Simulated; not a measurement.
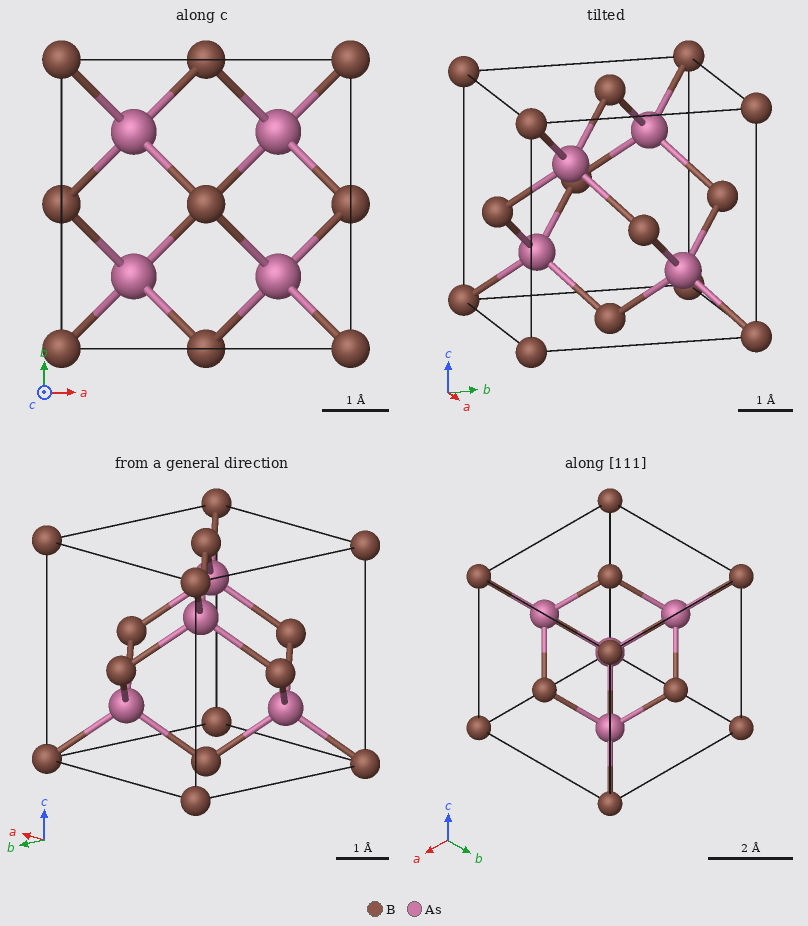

The crystal in a ball-and-stick representation, seen along the c axis, slightly off an axis, from a general direction and along [111]. The parallelepiped is the conventional unit cell.

A stick is drawn for As–B up to 2.35 Å (cut-off distances).

**Formula?**

BAs. The cell holds 4 B, 4 As, counting shared atoms by their share.

**Which Bravais lattice does it have?**

Face-centred cubic.

**Which space group does it belong to?**

F-43m (No. 216), with B on 4a and As on 4c.

**What is the name of this structure type?**

Zinc blende (sphalerite type).

**What extended units do the bonds make?**

The bonds build a three-dimensional framework.

Origin of the cell: a structure as deposited in the Crystallography Open Database. The cell was then strained or its atoms displaced on purpose. It went into a calculation with the program.

Cost: the PBEsol phonon run behind this needed 24 s of wall time on one thread of Intel Xeon 6975P-C (Granite Rapids), with a peak memory of 0.54 GiB. The host was shared, and the program was a development build.
